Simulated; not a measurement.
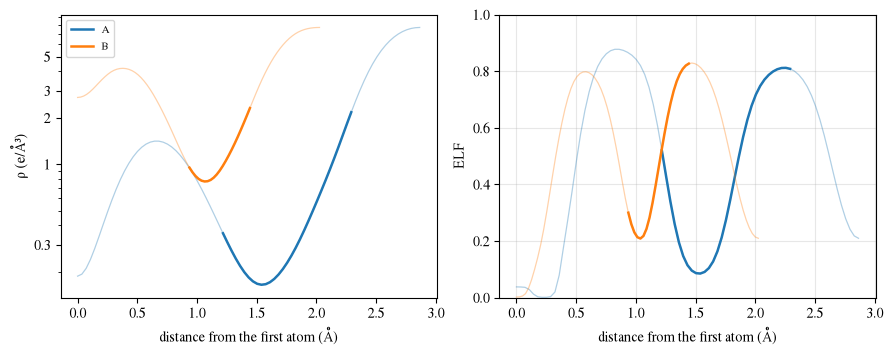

BaZrO₃. Valence electron density and ELF along straight lines between neighbouring atoms. Thin, pale parts lie inside the atomic spheres.

Space group Pm-3m; changed on purpose from its base cell (volume × 0.88); computed pressure about 25 GPa in this cell.

The calculation used DFT PBE, scalar-relativistic, plane waves, PAW.

Core electrons are frozen (PAW), and the valence fields are smoothed inside the atomic spheres.

**Which curve belongs to which contact (Ba–O and Zr–O)? The first atom named is at distance zero.**

Curve A: Ba–O (2.86 Å): ρ at the midpoint is about 0.18 e/Å³; the ELF is about 0.10 at the midpoint: a largely ionic contact. Curve B: Zr–O (2.03 Å): ρ at the midpoint is about 0.8 e/Å³; the ELF peaks at about 0.85 in the valence shell of O, 0.6 Å from its nucleus, and drops to about 0.20 between the two atoms: no shared electron pair shows on this line.

Run time: the PBE single point behind this (5 atoms in its input) took 3.1 s (wall time) on one thread (processor not recorded). Command: `dft run input.yaml --threads 1 --pin off --max-ram 2560MiB --backend cpu --events-out ev --progress --plain --runs-dir out`. The program was a development build.
